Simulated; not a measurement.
# Ga$_{15}$SiAs$_{16}$: geometry relaxation (part 1 of 4)

- system: Ga$_{15}$SiAs$_{16}$ (defect cell, 32 atoms in the cell)
- method: DFT PBEsol, scalar-relativistic, plane waves, PAW, spin-polarised

The structure derives from a Materials Project entry. It belongs to a series of runs on one base structure; here: Si on a Ga site (a), charge +0, atoms relaxed at the host's cell.

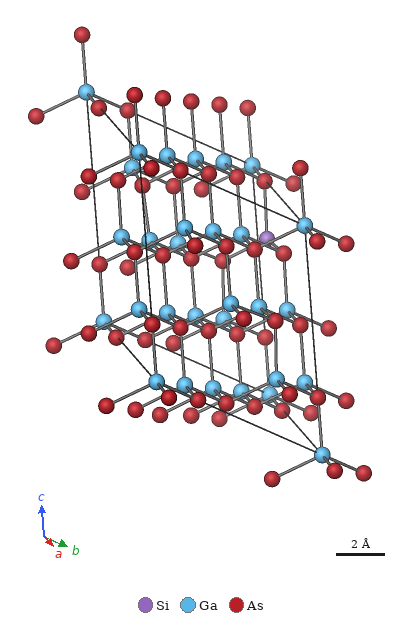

**Figure 1.** The input geometry (ball-and-stick view of the cell of the calculation, seen at an oblique angle; bonded neighbours outside the cell are drawn too). Near neighbours in the crystal (not all of them lie inside the picture): Si has 4 As at 2.19 to 2.53 Å; Ga has 4 As at 2.35 to 2.59 Å; As has 3 Ga at 2.35 to 2.59 Å and 1 Si at 2.19 to 2.53 Å; As has 4 Ga at 2.45 Å.

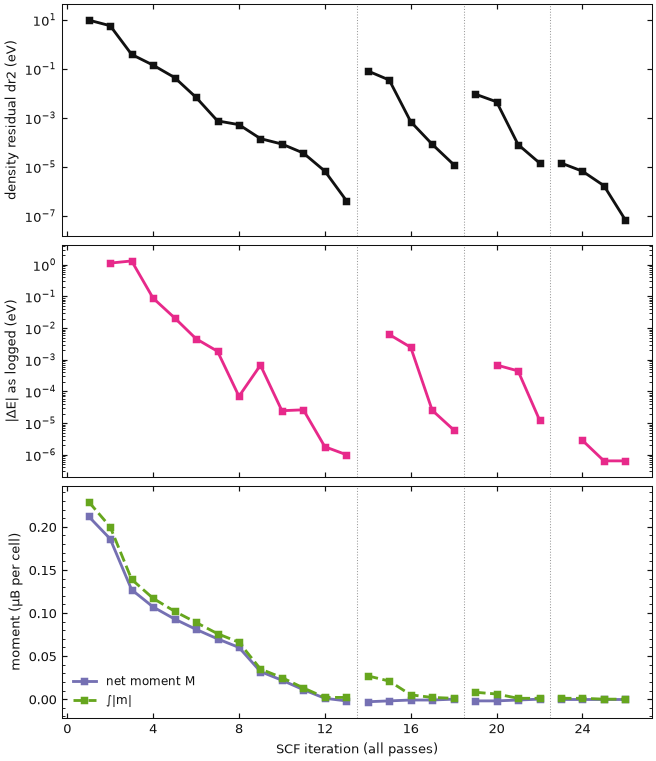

**Figure 2.** Convergence of the self-consistent field: density residual dr2, size of the energy change and magnetic moment against the SCF iteration. The dotted lines part the SCF passes of the relaxation: geometry steps, rejected trials and re-solves on a re-selected basis. The passes take 13, 5, 4 and 4 iterations. The net moment goes from 0.2 to 0.0 μB per cell, and ∫|m| falls to zero.

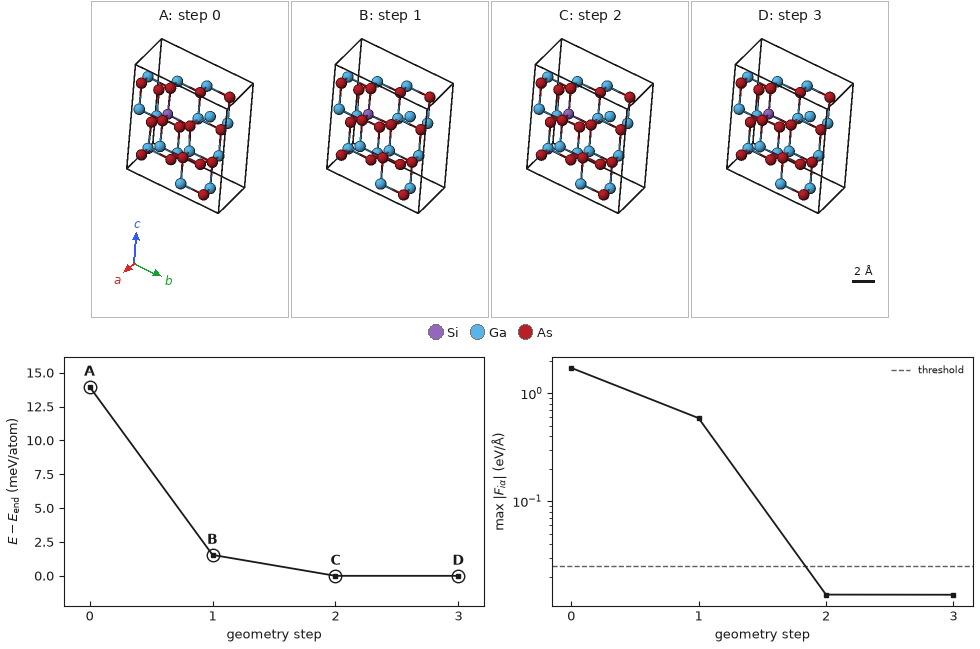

**Figure 3.** Frames of the relaxation (ball-and-stick view of the cell of the calculation (origin shifted), seen slightly off an axis) above the curves, on which the letters mark them (the first geometry is step 0 here and step 1 in the log).

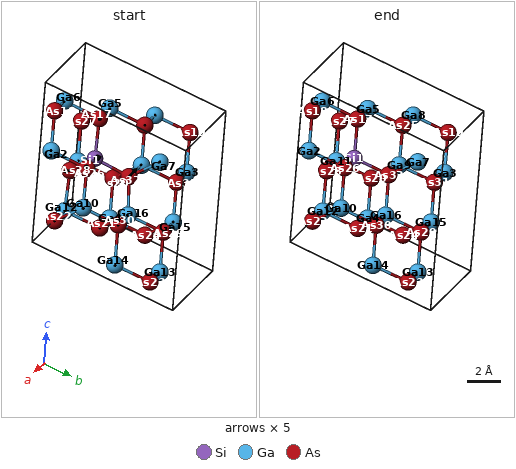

**Figure 4.** Before (left) and after (right) the relaxation, at one scale (ball-and-stick view of the cell of the calculation (origin shifted), seen slightly off an axis). The black arrows give the displacements, magnified 5 times. As32 moves most: 0.15 Å. By element the largest moves are As 0.15 Å, Si 0.12 Å, Ga 0.03 Å. The lattice vectors keep their values. Among the contacts that change: Si1–As28 2.186 → 2.399 Å, Si1–As26 2.528 → 2.400 Å, Ga16–As32 2.351 → 2.478 Å, Ga7–As32 2.589 → 2.479 Å. Among the angles that change: Ga7–As32–Ga9 103.1° → 109.0°, Si1–As32–Ga16 115.1° → 109.8°, As26–Si1–As32 104.7° → 109.5°. The energy falls by 14.0 meV per atom in 3 geometry steps. The largest force component goes from 1.7 to 0.014 eV/Å. (Atoms are counted from 1 in the order of the input.)

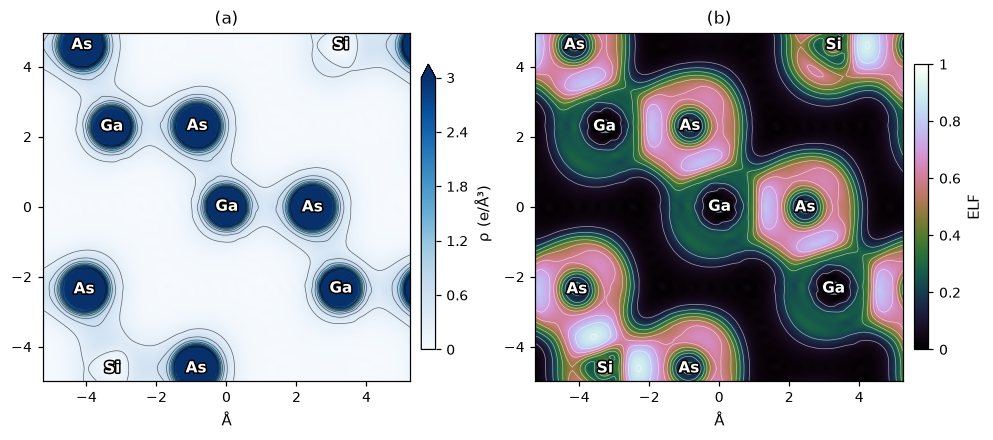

**Figure 5.** (a) valence charge density (pseudo); (b) ELF on the (100) plane of the calculation cell. Atoms in the plane: Si, Ga and As. Si–As (2.40 Å): ρ is about 0.57 e/Å³ halfway; the ELF peaks at about 0.90 between the atoms, as expected for localised, shared-pair bonding. Ga–As (2.45 Å): ρ at the midpoint is about 0.49 e/Å³; the ELF peaks at about 0.80 between the atoms, which marks a covalent bond. The density dies away to nearly zero in the voids. In a PAW calculation such maps are meaningful between the atoms, not at the nuclei.

The input and output of the run follow.

### Input file
```yaml
crystal:
  lattice:
    - [5.6579528202, 5.6579528202, -5.6579528202]
    - [-5.6579528202, -5.6579528202, -5.6579528202]
    - [-5.6579528202, 5.6579528202, 5.6579528202]
  atoms:
    - { symbol: Si, position: [0.2364393081, -0.012928594, 0.737745789], spin: 0.2 }
    - { symbol: Ga, position: [0.5, 0.75, 0.75] }
    - { symbol: Ga, position: [0.75, 0.5, 0.75] }
    - { symbol: Ga, position: [0.75, 0.0, 0.25] }
    - { symbol: Ga, position: [0.0, 1.0, 0.0] }
    - { symbol: Ga, position: [0.25, 0.75, 0.0] }
    - { symbol: Ga, position: [0.5, 0.5, 0.0] }
    - { symbol: Ga, position: [0.75, 0.25, 0.0] }
    - { symbol: Ga, position: [0.0, 0.25, 0.75] }
    - { symbol: Ga, position: [0.5, 0.0, 0.5] }
    - { symbol: Ga, position: [0.75, 0.75, 0.5] }
    - { symbol: Ga, position: [0.0, 0.75, 0.25] }
    - { symbol: Ga, position: [0.25, 0.5, 0.25] }
    - { symbol: Ga, position: [0.5, 0.25, 0.25] }
    - { symbol: Ga, position: [0.0, 0.5, 0.5] }
    - { symbol: Ga, position: [0.25, 0.25, 0.5] }
    - { symbol: As, position: [0.2451014153, -0.0037933791, -0.0061210039], spin: 0.2 }
    - { symbol: As, position: [0.5, 0.75, 0.0] }
    - { symbol: As, position: [0.75, 0.5, 0.0] }
    - { symbol: As, position: [0.75, 0.0, 0.5] }
    - { symbol: As, position: [0.0, 0.0, 0.25] }
    - { symbol: As, position: [0.25, 0.75, 0.25] }
    - { symbol: As, position: [0.5, 0.5, 0.25] }
    - { symbol: As, position: [0.75, 0.25, 0.25] }
    - { symbol: As, position: [0.0, 0.25, 0.0] }
    - { symbol: As, position: [0.503641357, 0.0042516516, 0.7493353351], spin: 0.2 }
    - { symbol: As, position: [0.75, 0.75, 0.75] }
    - { symbol: As, position: [0.0121308762, 0.7671552702, 0.513011129], spin: 0.2 }
    - { symbol: As, position: [0.25, 0.5, 0.5] }
    - { symbol: As, position: [0.5, 0.25, 0.5] }
    - { symbol: As, position: [0.0, 0.5, 0.75] }
    - { symbol: As, position: [0.2443250857, 0.2322677398, 0.7316030157], spin: 0.2 }
  host:
    lattice:
      - [0.0, 2.8289764101, 2.8289764101]
      - [2.8289764101, 0.0, 2.8289764101]
      - [2.8289764101, 2.8289764101, 0.0]
    atoms:
      - { symbol: Ga, position: [0.0, 0.0, 0.0] }
      - { symbol: As, position: [0.75, 0.75, 0.75] }
basis:
  ecutwfc: 420
  xc_grid: 2
kpoints:
  mp_grid: { grid: [3, 3, 3], shift: [0.0, 0.0, 0.0] }
hamiltonian:
  xc: pbesol
scf:
  occupations: { method: gaussian, width: 0.02 }
output:
  forces: true
  stress: false
  eigenvalues: true
  populations: true
  charged_corrections:
    defect_position: [0.25, 0.0, 0.75]
    epsilon: [[16.1952, 0.0, 0.0], [0.0, 16.1952, 0.0], [0.0, 0.0, 16.1952]]
  write_density: true
  write_potential: true
  elf: true
  volumetric_format: npy
magnetization:
  spin_polarized: true
relax:
  adjacent_minimum: "off"
  f_tol: 0.025
  max_steps: 45
```

Run as:
```bash
dft run input.yaml --threads 4 --pin off --max-ram 8192MiB --backend cpu --events-out ev --progress --plain --runs-dir out
```

### What the program printed
```
Engine: dft, x86_64-unknown-linux-gnu
Pseudopotentials: kind: paw
Pseudopotential: Si, paw, valence charge 4, recommended cutoff 420 eV (normal), Si.paw
Pseudopotential: Ga, paw, valence charge 13, recommended cutoff 420 eV (normal), Ga.paw
Pseudopotential: As, paw, valence charge 15, recommended cutoff 420 eV (normal), As.paw
Functional definition: PBEsol
  exchange = pbesol_x
  correlation = pbesol_c
Crystal: 32 atoms, lattice volume = 724.499 Å³
Basis set: ecut = 420 eV, 14171 PW (Γ), exchange–correlation on 144×144×144 points (8 copies of the dense FFT grid, shifted against one another)
Bands: 264, of which v1, the nominal top of the filled ones, is band 220 counted from 1 (219 counted from 0)
Symmetry: 1 space group operations
Space group: P1 (ITA 1), of the structure as read, at distance tolerance 9.0e-5 Å
Magnetic group: BNS 1.1 (UNI 1), of the structure as read, at distance tolerance 9.0e-5 Å
k-points: 14 of 27 (time reversal used)
Non-local potential: Si, projectors of the file, l = 0: 2, l = 1: 2, l = 2: 2
Non-local potential: Ga, projectors of the file, l = 0: 2, l = 1: 2, l = 2: 3, l = 3: 1
Non-local potential: As, projectors of the file, l = 0: 2, l = 1: 2, l = 2: 3, l = 3: 1
PAW form: soft (Blöchl's): semilocal exchange-correlation on the pseudo side does not see the compensation charge
PAW frozen core: Si, regenerated for the run's functional, and the local potential with it (the file was generated under x = pbe(κ = 0.804, μ = 0.2195149727645171), c = pbe(β = 0.06672455060314922))
PAW frozen core: Ga, regenerated for the run's functional, and the local potential with it (the file was generated under x = pbe(κ = 0.804, μ = 0.2195149727645171), c = pbe(β = 0.06672455060314922))
PAW frozen core: As, regenerated for the run's functional, and the local potential with it (the file was generated under x = pbe(κ = 0.804, μ = 0.2195149727645171), c = pbe(β = 0.06672455060314922))
PAW one-centre angular grid: Si, 110 points (default); XC on 64 Gauss nodes
PAW one-centre angular grid: Ga, 590 points (default); XC on 64 Gauss nodes
PAW one-centre angular grid: As, 590 points (default); XC on 64 Gauss nodes
Initial density: superposition of atomic densities (chi_scale 0.1, normalization cell)
Starting moments: Σ|m| = 1 μB on 5 of 32 sites
Initial wavefunctions: pseudopotential atomic-orbital guess
Functional: x = pbesol(κ = 0.804, μ = 0.12345679012345678), c = pbesol(β = 0.046)
iter 1 solved again at ethr=2.23e-3 eV; its pass at ethr=3.10e-3 eV (dr2=9.78e0 eV) is discarded
SCF iter   1: F=—  HF=-133788.744419 eV  |F-HF|=—  |Δ(HF+E_count)|=         —  Δρ=1.85e-2 (↑1.85e-2 ↓1.85e-2)  dr2=9.77e0  dr2_m=2.01e-1  M=0.212 μB ∫|m|=0.229 μB  β_m=0.30  ethr=2.23e-3  ⟨swp⟩=1.1  Hψ=37192  notcnv=0
preconditioner: auto → Kerker (q_TF=auto, 2.510 Å⁻¹)  [metal: Δε(μ)=0.007 eV  Ē_g=13.757 eV  σ=0.020 eV  W_gap=0.20  n_scr=200 (ndim 8)  ℏωp=23.0 eV  f_vac=0.001  D(μ)=9.45/eV (n_scr^D=42)]
spin=Collinear: Kerker preconditioning applied to the charge; magnetization (m = ρ↑ − ρ↓) channel mixes plain (no charge-response kernel on spin).
SCF iter   2: F=—  HF=-133787.619232 eV  |F-HF|=—  |Δ(HF+E_count)|=    1.13e0  Δρ=1.43e-2 (↑1.43e-2 ↓1.43e-2)  dr2=5.76e0  dr2_m=9.98e-2  M=0.186 μB ∫|m|=0.200 μB  β_m=0.30  ethr=2.23e-3  ⟨swp⟩=2.0  Hψ=8520  notcnv=0
SCF iter   3: F=—  HF=-133786.295748 eV  |F-HF|=—  |Δ(HF+E_count)|=    1.32e0  Δρ=4.18e-3 (↑3.82e-3 ↓4.18e-3)  dr2=3.88e-1  dr2_m=4.95e-2  M=0.127 μB ∫|m|=0.139 μB  β_m=0.30  ethr=1.31e-3  ⟨swp⟩=3.1  Hψ=10382  notcnv=0
SCF iter   4: F=—  HF=-133786.207385 eV  |F-HF|=—  |Δ(HF+E_count)|=   8.84e-2  Δρ=2.96e-3 (↑2.63e-3 ↓2.96e-3)  dr2=1.42e-1  dr2_m=2.46e-2  M=0.107 μB ∫|m|=0.117 μB  β_m=0.30  ethr=8.84e-5  ⟨swp⟩=2.0  Hψ=12584  notcnv=0  defer=1080
SCF iter   5: F=—  HF=-133786.228490 eV  |F-HF|=—  |Δ(HF+E_count)|=   2.11e-2  Δρ=1.91e-3 (↑1.75e-3 ↓1.91e-3)  dr2=4.44e-2  dr2_m=1.22e-2  M=0.093 μB ∫|m|=0.102 μB  β_m=0.30  ethr=3.23e-5  ⟨swp⟩=2.0  Hψ=7802  notcnv=0  defer=1080
SCF iter   6: F=—  HF=-133786.233114 eV  |F-HF|=—  |Δ(HF+E_count)|=   4.62e-3  Δρ=1.19e-3 (↑1.19e-3 ↓1.10e-3)  dr2=6.90e-3  dr2_m=6.09e-3  M=0.081 μB ∫|m|=0.089 μB  β_m=0.30  ethr=1.01e-5  ⟨swp⟩=2.0  Hψ=10384  notcnv=0  defer=1080
SCF iter   7: F=—  HF=-133786.234977 eV  |F-HF|=—  |Δ(HF+E_count)|=   1.86e-3  Δρ=7.42e-4 (↑7.42e-4 ↓6.70e-4)  dr2=7.57e-4  dr2_m=3.04e-3  M=0.070 μB ∫|m|=0.076 μB  β_m=0.30  ethr=1.57e-6  ⟨swp⟩=2.0  Hψ=12665  notcnv=0  defer=1080
Mixer restart at iter 7: flushing history
spin-set hold released at iteration 7 (site moments contracting): the magnetisation degrees of freedom join the quasi-Newton model from the next iteration; the mixer history was flushed
SCF iter   8: F=—  HF=-133786.235047 eV  |F-HF|=—  |Δ(HF+E_count)|=   7.04e-5  Δρ=5.21e-4 (↑5.21e-4 ↓4.81e-4)  dr2=5.31e-4  dr2_m=1.53e-3  M=0.060 μB ∫|m|=0.066 μB  β_m=0.60  ethr=1.72e-7  ⟨swp⟩=2.4  Hψ=12770  notcnv=0  defer=1080
SCF iter   9: F=—  HF=-133786.235723 eV  |F-HF|=—  |Δ(HF+E_count)|=   6.76e-4  Δρ=7.57e-5 (↑7.57e-5 ↓7.09e-5)  dr2=1.43e-4  dr2_m=2.56e-5  M=0.032 μB ∫|m|=0.035 μB  β_m=0.59  ethr=1.21e-7  ⟨swp⟩=2.0  Hψ=12217  notcnv=0  defer=1080
SCF iter  10: F=—  HF=-133786.235748 eV  |F-HF|=—  |Δ(HF+E_count)|=   2.47e-5  Δρ=4.01e-5 (↑3.81e-5 ↓4.01e-5)  dr2=8.59e-5  dr2_m=4.90e-6  M=0.022 μB ∫|m|=0.025 μB  β_m=0.77  ethr=3.25e-8  ⟨swp⟩=2.0  Hψ=12286  notcnv=0  defer=1080
SCF iter  11: F=—  HF=-133786.235774 eV  |F-HF|=—  |Δ(HF+E_count)|=   2.64e-5  Δρ=2.30e-5 (↑2.30e-5 ↓1.98e-5)  dr2=3.69e-5  dr2_m=1.06e-6  M=0.011 μB ∫|m|=0.013 μB  β_m=0.72  ethr=1.96e-8  ⟨swp⟩=2.0  Hψ=10225  notcnv=0  defer=1080
SCF iter  12: F=—  HF=-133786.235776 eV  |F-HF|=—  |Δ(HF+E_count)|=   1.80e-6  Δρ=9.27e-6 (↑9.27e-6 ↓8.14e-6)  dr2=6.76e-6  dr2_m=9.13e-8  M=0.001 μB ∫|m|=0.002 μB  β_m=0.86  ethr=3.56e-9  ⟨swp⟩=12.6  Hψ=63577  notcnv=0
SCF iter  13: F=-133786.235775 eV  HF=-133786.235775 eV  |F-HF|=3.28e-8  |Δ(HF+E_count)|=   1.01e-6  Δρ=3.22e-6 (↑3.12e-6 ↓3.22e-6)  dr2=4.28e-7  dr2_m=3.59e-8  M=-0.002 μB ∫|m|=0.002 μB  ethr=1.54e-9  ⟨swp⟩=9.2  Hψ=50007  notcnv=0
WARN: the starting moments were not kept: the SCF closed with an absolute magnetisation of 2.1e-3 μB, where they sum to 1 μB in size (5 sites). That is at most 0.1 of that sum. Measured as dr2_m measures the in/out step, that magnetisation stands 5.6e-8 eV from none, at or under the dr2_threshold of 1.6e-5 eV: it is no larger than a step whose dr2_m would equal this threshold. The system may hold no moment; this SCF shows only that its start led to no more than that. To try another start: raise the starting moments (crystal.atoms[].spin, magnetization.per_species, magnetization.initial_magnetization, or on a non-collinear deck that types none of these the spinor_matrix: blocks that start its atoms; where the total moment is fixed, keep their sum and leave initial_magnetization as it is; typed ones take the place of any that the run laid by itself, positive ones on a crystal's lanthanoids without a Hubbard term where scf.initial_density.shell_occupations: [] is typed) or, if the notice of its spin-set hold's release reads "site moments contracting" or "site moments show no strong build", lengthen the hold (scf.mixing.spin_hold: { on: { confirm: 4 } }). Each may lead to a state that holds a moment. A second SCF, from the converged charge density, with the starting moments and any scf.initial_density.shell_occupations laid on it anew, would have followed, and was not run: the deck does not ask for one (magnetization.retry_lost_moments is false, the default). To let it run, set magnetization.retry_lost_moments: true and run the deck again, where that key's refused combinations let it; where memory then withholds it, that run's warning says so.
SCF 1 converged in 13 iterations: F = -133786.235775 eV  dr2 = 4.28e-7
  Residual-converged pass: ⟨swp⟩=1.0  Hψ=7504  notcnv=0  max |occ|·‖R‖ = 7.0e-9 eV (tolerance 1.0e-8 eV)  dr2=4.28e-7  dr2_m=3.59e-8  dr2_onsite=8.34e-8  max |Δocc| = 2.0e-10
  greatest PAW one-centre occupation: 0.999 electrons in one spin orbital (limit 2), on the As atom at site 27 (counted from 0), in its partial waves of l = 2
relax step   1: F+E_penalty+E_count = -133786.23577516 eV  Δ(F+E_penalty+E_count) = +0.000e0 eV  max|allowed force component| = 1.725e0 eV/Å  Δτ_max = 0.0000 Å  (13 SCF iters, dr2 threshold 1.56e-5 eV, accepted)
Initial density: handed on by an earlier stage of this run
Starting moments: Σ|m| = 1 μB on 5 of 32 sites; this step starts from the density that it was given
Initial wavefunctions: those handed on with the density
iter 1 solved again at ethr=1.88e-5 eV; its pass at ethr=3.10e-3 eV (dr2=8.25e-2 eV) is discarded
```

Time and hardware: the PBEsol relaxation behind this (32 atoms in its input) needed 21 min (wall time) on 4 threads of Intel Xeon at 2.7 GHz, with a peak memory of 5.9 GiB. The machine was shared with other jobs. The program was a development build.
